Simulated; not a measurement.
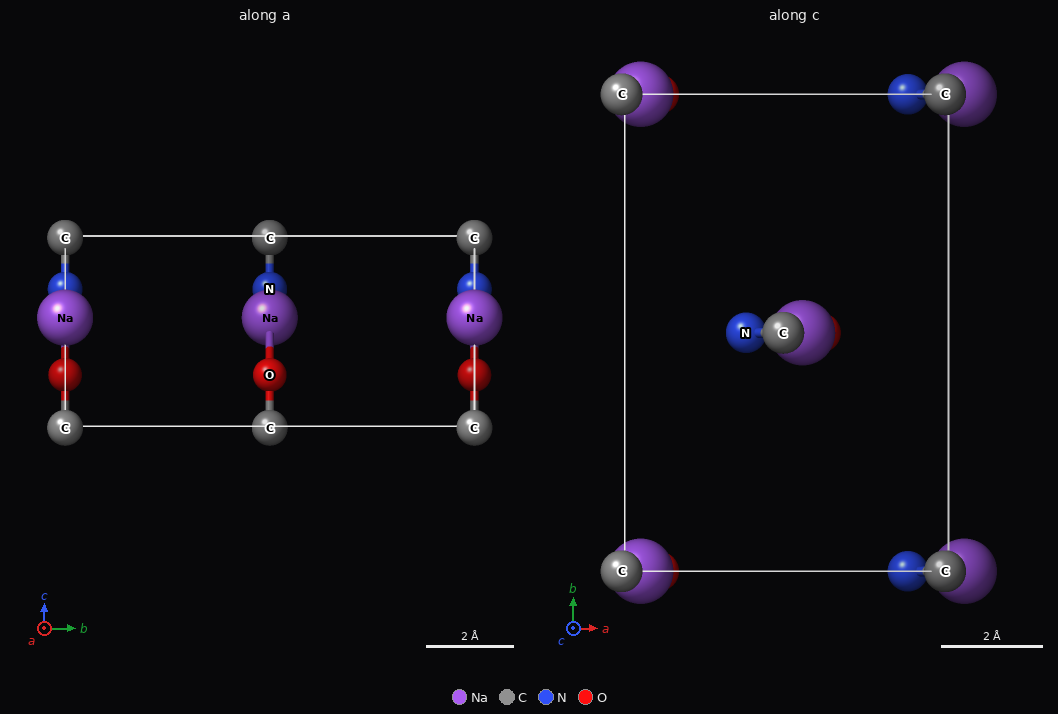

Structure drawing (ball-and-stick), viewed along the a axis and along the c axis. The conventional unit cell is outlined; an atom on or near a face, edge or corner is repeated at each equivalent position.

NaCNO, space group Cm (No. 8), a = 8.79 Å, b = 9.49 Å, c = 6.02 Å, α = 90.00°, β = 132.93°, γ = 90.00°.

Electronic-structure method: unnamed code, DFT r2SCAN, scalar-relativistic, plane waves, PAW. Parameters: wavefunction cutoff 500 eV, k-points about 0.29 Å⁻¹ apart, Gaussian smearing of 0.02 eV, no spin polarisation.

Predict the gap.

An insulator at this level, with a gap of 4.64 eV on the k-mesh (the true edges may lie between mesh points, so the gap can be somewhat smaller).

How far is the cell from zero pressure?

The computed pressure is -0.9 GPa (stretched: it would shrink). The stress isn't hydrostatic: its largest component is 2.2 GPa in size.

Its origin is a structure listed in the Materials Project. The cell was then strained or its atoms displaced on purpose. The program was used for an electronic-structure calculation on it.

At this level of theory the cell isn't at rest (forces up to 1.2 eV/Å), so its distances can differ from those at equilibrium, the more so the softer the solid.

Time and hardware: the r2SCAN single point behind this (4 atoms in its input) took 15 s (wall time) on one thread (processor not recorded). The program was a development build.
